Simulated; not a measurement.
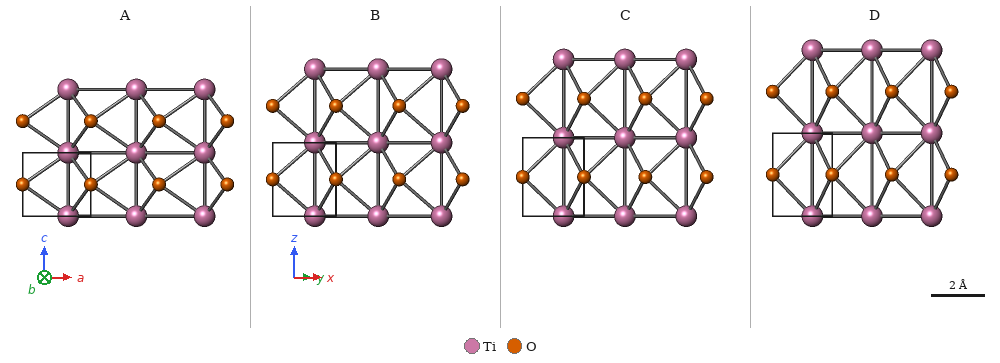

Frames of a one-coordinate scan of crystalline TiO (P-6m2). x, y and z are the Cartesian axes of the input. The picture is a ball-and-stick view of the cell of the calculation, repeated 3 × 3 × 2 with one cell outlined, seen along the b axis.

Theory: DFT r2SCAN, scalar-relativistic, plane waves, PAW. Settings: plane-wave cutoff 500 eV; k-point mesh 30 × 30 × 24; occupations gaussian; smearing width 0.15 eV; no spin polarisation. Energies (free energies at the smearing named) are counted from the relaxed crystal.

Q: What is being scanned?

A: The ratio of the cell's length along z to its lengths across, counted as 1 for the reference, is changed at fixed volume (a c/a path), with the atoms kept at their fractional coordinates. In the frames the relative ratio is 0.80 (A), 1.00 (B), 1.10 (C), 1.20 (D). Their energies are 440 meV/atom, 0 meV/atom, 82 meV/atom, 310 meV/atom.

Time and hardware: 8 of the runs behind this (r2SCAN single point; inputs of 2 atoms) needed 60 s to 1.7 min of wall time each (median 87 s), on one thread of AMD EPYC (Zen 3). The hosts were shared, and the program was a development build.
